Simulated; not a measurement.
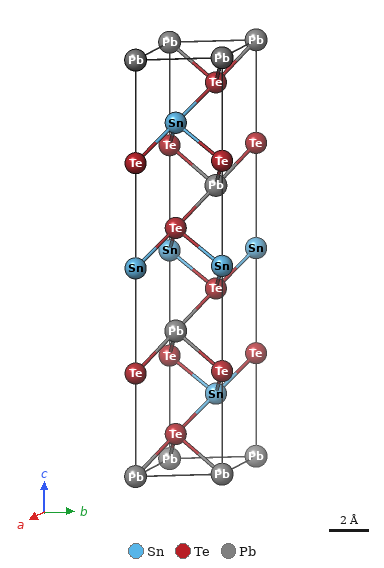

The image is a ball-and-stick drawing of a crystal, viewed slightly off an axis. Lines trace the edges of the conventional unit cell.

The box has a = 4.564 Å, b = 4.564 Å, c = 22.376 Å, α = 90.00°, β = 90.00°, γ = 120.00°.

> Determine the stoichiometry.

SnTe$_{2}$Pb. The cell holds 3 Sn, 6 Te, 3 Pb, counting shared atoms by their share.

> Lattice type?

Rhombohedral (trigonal R) lattice; the crystal system is trigonal.

> Give the space group.

R-3m (No. 166), with Sn on 3b, Te on 6c and Pb on 3a.

> Which prototype does it follow?

Α-NaFeO₂ type.

> Does the bonding give isolated units, chains, sheets or a framework?

The bonds build a three-dimensional framework.

The initial geometry was a structure listed in the Materials Project. Earlier steps of the study may have refined or changed the cell and positions. It was run through an electronic-structure code as a DFT input.

Time and hardware: the PBE single point behind this (4 atoms in its input) took 6.2 s of wall time on one thread (processor not recorded). Command: `dft run input.yaml --threads 1 --pin off --max-ram 1331MiB --backend cpu --events-out ev --progress --plain --runs-dir out`. The program was a development build.
